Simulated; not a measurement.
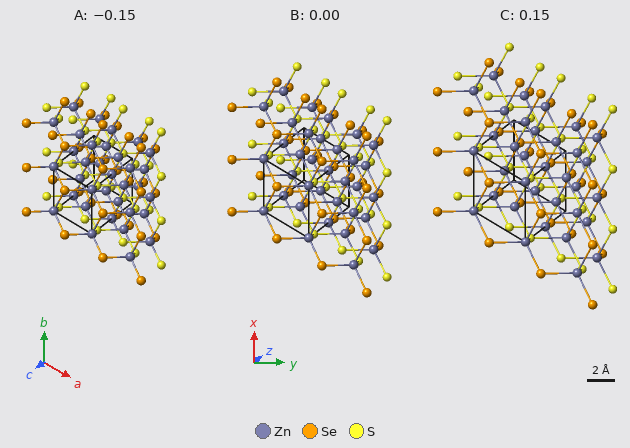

Energy scan for crystalline Zn2SeS (R3m), in which the cell is strained equally along x and y, with the atoms kept at their fractional coordinates. x, y and z are the Cartesian axes of the input. Style: ball-and-stick. Shown: the conventional cell (3 times the calculation's cell), repeated 2 × 2 × 1 with one cell outlined, along the c axis, with a slight tilt. Lengths and directions refer to the drawn axes.

Method: DFT PBE, scalar-relativistic, plane waves, PAW. Settings: plane-wave cutoff 420 eV; k-point mesh 9 × 9 × 9; occupations gaussian; smearing width 0.05 eV; no spin polarisation. Energies (free energies at the smearing named) are counted from the cell as listed in its source, which wasn't relaxed.

> Rank the frames from lowest to highest energy.

Lowest first: B (the strain 0.00, 0 meV/atom), C (the strain 0.15, 256 meV/atom), A (the strain −0.15, 1012 meV/atom). Over the whole scan: the lowest computed point lies at the strain 0.00 (0 meV/atom). The end points stand at 1012 meV/atom (−0.15) and 256 meV/atom (0.15). The unrelaxed reference is under a pressure of 2.3 GPa, which tilts the curve. The distortion keeps the space group R3m. At the strain −0.15 the cell of the drawing goes a 3.907 → 3.321 Å, b 3.907 → 3.321 Å.

Cost: 6 of the runs behind this (PBE single point; inputs of 4 atoms) needed 9.7 to 19 s of wall time each (median 13 s), on one thread (processor not recorded). Launch command: `dft run input.yaml --threads 1 --pin off --max-ram 1228MiB --backend cpu --events-out ev --progress --plain --runs-dir out`. The program was a development build.
